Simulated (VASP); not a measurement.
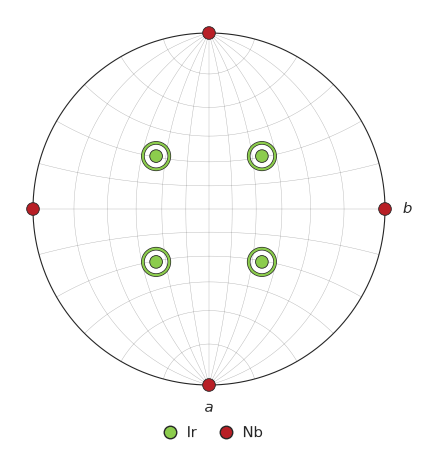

For NbIr, coordinates from a relaxation with VASP 6.6.1, VASP Kohn-Sham DFT of a periodic cell, BEEF-vdW, VASP PAW PBE potentials, recommended: directions from one niobium atom at (1/2, 1/2, 1/2) to its bonded neighbours, in stereographic projection down c (filled: above the plane of the page or in it, open: below). The drawing is computed from the coordinates (standard cell, symmetry found to 0.002 Å).

Neighbours are counted up to 3.16 Å for Ir, 3.22 Å for Nb.

```
CELL_PARAMETERS angstrom
2.87135 0.00000 0.00000
0.00000 2.87135 0.00000
0.00000 0.00000 3.91292
ATOMIC_POSITIONS crystal
Ir 0.00000 0.00000 0.00000
Nb 0.50000 0.50000 0.50000
```

**How many neighbours are there, and at what angles?**

12: 8 Ir at 2.82 Å, 4 Nb at 2.87 Å. Angles between bonds: 59° (16×), 61° (8×), 88° (4×), 90° (4×), 92° (4×), 119° (8×), 121° (16×), 180° (6×).

**What is the site's symmetry in the crystal?**

Point group 4/mmm (D4h), order 16: one fourfold axis, four twofold axes, five mirror planes, an inversion centre. In No. 123, P4/mmm this is Wyckoff position 1d.

Time and hardware: the BEEF-vdW cell relaxation behind this (2 atoms in its input) took 3.6 min of wall time on one MPI rank of Intel Xeon Platinum 8488C (Sapphire Rapids). Command: `mpirun -np 1 vasp_std > vasp.out`. The host was shared with other jobs.
